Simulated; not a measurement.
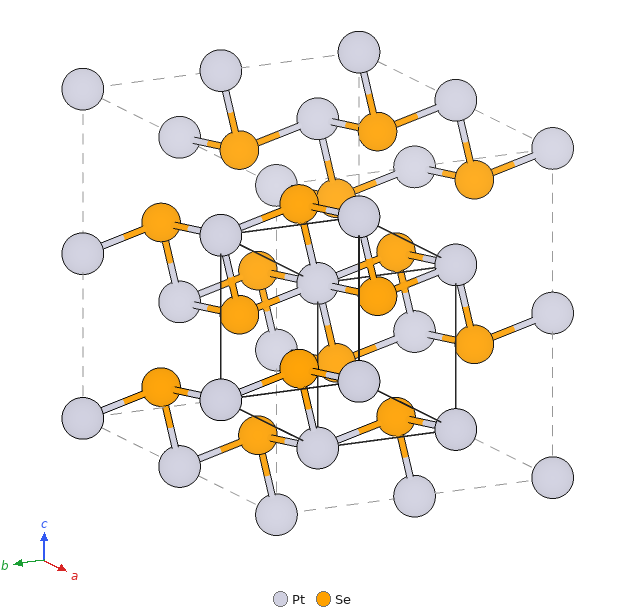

A ball-and-stick picture of a crystal structure, seen from a general direction. A block of 2×2×2 cells is shown, with one simulation cell in solid outline.

Here is the input:
```yaml
crystal:
  lattice:
    - [3.7240006046, 0.0, 0.0]
    - [-1.8620003023, 3.370207688, 0.0]
    - [0.0, 0.0, 5.062]
  atoms:
    - { symbol: Pt, position: [0.0, 0.0, 0.0] }
    - { symbol: Se, position: [0.3333333333, 0.6666666667, 0.25] }
    - { symbol: Se, position: [0.6666666667, 0.3333333333, 0.75] }
basis:
  ecutwfc: 420
kpoints:
  mp_grid: { grid: [12, 12, 10] }
hamiltonian:
  xc: lda
scf:
  occupations: { method: fermi_dirac, width: 0.02 }
output:
  forces: true
  stress: true
  eigenvalues: true
```
Run as:
```sh
dft run input.yaml --threads 1 --pin off --max-ram 2560MiB --backend cpu --events-out ev --progress --plain --runs-dir out
```

Level of theory and settings: DFT LDA, scalar-relativistic, plane waves, PAW, a 420 eV plane-wave basis, a 12×12×10 mesh of k-points, Fermi-Dirac smearing of 0.02 eV, no spin polarisation.

> Does it come out as a metal, or with a gap?

A metal: bands cross the Fermi level.

> Give the pressure and its sign.

The computed pressure is -6.2 GPa (stretched: it would shrink). The stress isn't hydrostatic: its largest component is 9.7 GPa in size.

The initial geometry was a structure as deposited in the Crystallography Open Database. The cell was then strained or its atoms displaced on purpose. It went into a calculation with the program.

At this level of theory the cell isn't at rest (stretched, at -6 GPa), so its distances can differ from those at equilibrium, the more so the softer the solid.

The LDA single point behind this (3 atoms in its input) took 15 s on one thread of AMD EPYC 9R14 (Zen 4), with a peak memory of 0.79 GiB. The host was shared, and the program was a development build.
